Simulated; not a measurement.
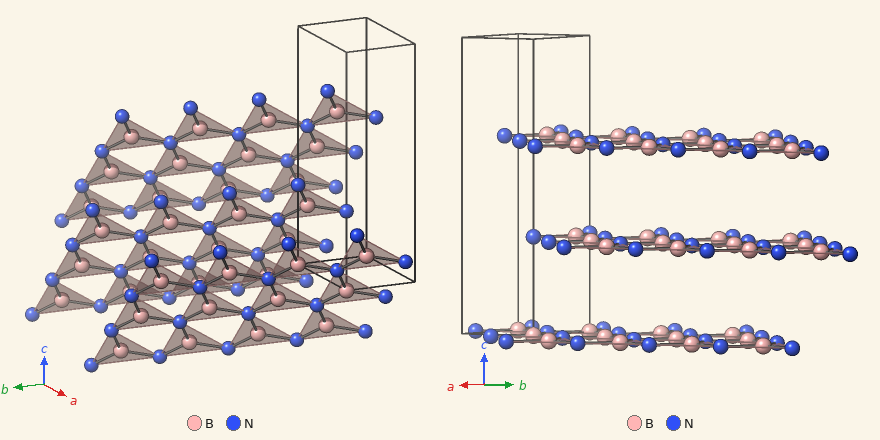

Polyhedra are drawn about B (bonds: B–N below 1.6 Å); other atoms are plain spheres. Two views of the same piece.

BN (space group R3m, No. 160): the end point of a relaxation with the program, DFT PBE+D3(BJ), scalar-relativistic, plane waves, PAW.

Sharing among the drawn polyhedra:

```tsv
site	polyhedron	corner-sharing neighbours	edge-sharing	face-sharing	bond (Å)
B	BN3 triangle	6	0	0	1.45
```

They form layers of corner-sharing triangles parallel to (001).

Cost: the PBE+D3(BJ) cell relaxation behind this needed 7.4 s of wall time on one thread of Intel Xeon 6975P-C (Granite Rapids). Shared host; development build.
